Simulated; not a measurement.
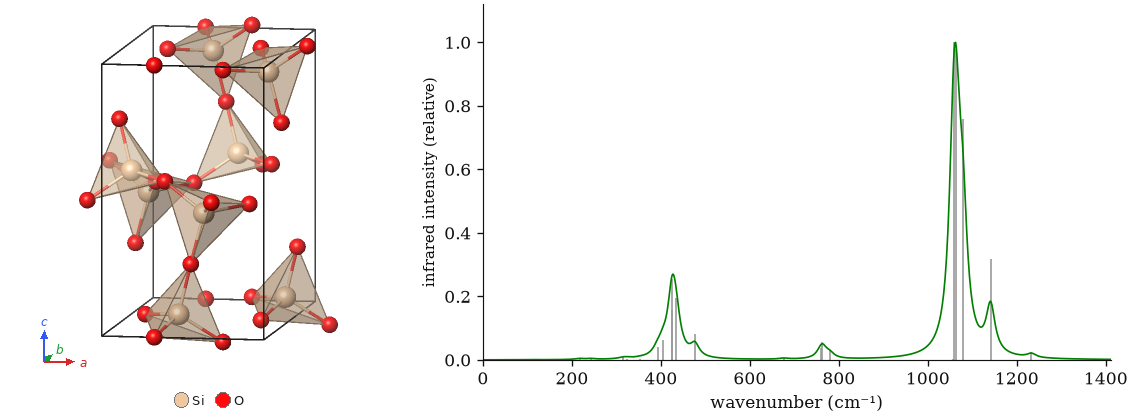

Infrared spectrum of the zone-centre phonons for SiO₂, space group C222_1 (No. 20). Lines are broadened by Lorentzians of 24 cm⁻¹ full width; the spectrum is scaled to its strongest line. These are zero-field (TO) frequencies; inactive modes don't show. The conventional cell is drawn beside the plot.

The strongest infrared line is at 1057.7 cm⁻¹, followed by 1063.7 (98 % of it), 1078.5 (76 % of it) and 1141.0 (32 % of it).

How it was computed, with an electronic-structure code: perturbation theory at the zone centre of a relaxed insulator, optical modes (intensities summed over a level), dielectric tensors and Born charges, a negative frequency is imaginary, spin-unpolarised plane waves. Level: PBEsol.

- periodic directions: 3
- potentials: PAW
- wave cutoff: 420 eV
- k mesh: 4×2×4

Starting cell:
```yaml
crystal:
  lattice:
    - [4.99389, 0.00000, -0.02332]
    - [0.00000, 8.32802, 0.00000]
    - [-2.47660, 0.00000, 4.43076]
  atoms:
    - { symbol: Si, position: [0.58669, 0.93853, 0.32844] }
    - { symbol: Si, position: [0.41331, 0.43853, 0.67156] }
    - { symbol: Si, position: [0.25817, 0.06397, 0.67140] }
    - { symbol: Si, position: [0.74183, 0.56397, 0.32860] }
    - { symbol: O, position: [0.89522, 0.04404, 0.43270] }
    - { symbol: O, position: [0.10478, 0.54404, 0.56730] }
    - { symbol: O, position: [0.32378, 0.00121, 0.99988] }
    - { symbol: O, position: [0.53758, 0.45851, 0.43291] }
    - { symbol: O, position: [0.34444, 0.25125, 0.68892] }
    - { symbol: O, position: [0.67622, 0.50121, 0.00012] }
    - { symbol: O, position: [0.46242, 0.95851, 0.56709] }
    - { symbol: O, position: [0.65556, 0.75125, 0.31108] }
```

Limits of the calculation: empty bands loosely converged; reference bands not vouched for.

The PBEsol phonon run behind this needed 34 s of wall time on one NVIDIA H100 GPU, with 2 threads of AMD EPYC 7R13 (Zen 3). The host was shared, and the program was a development build.
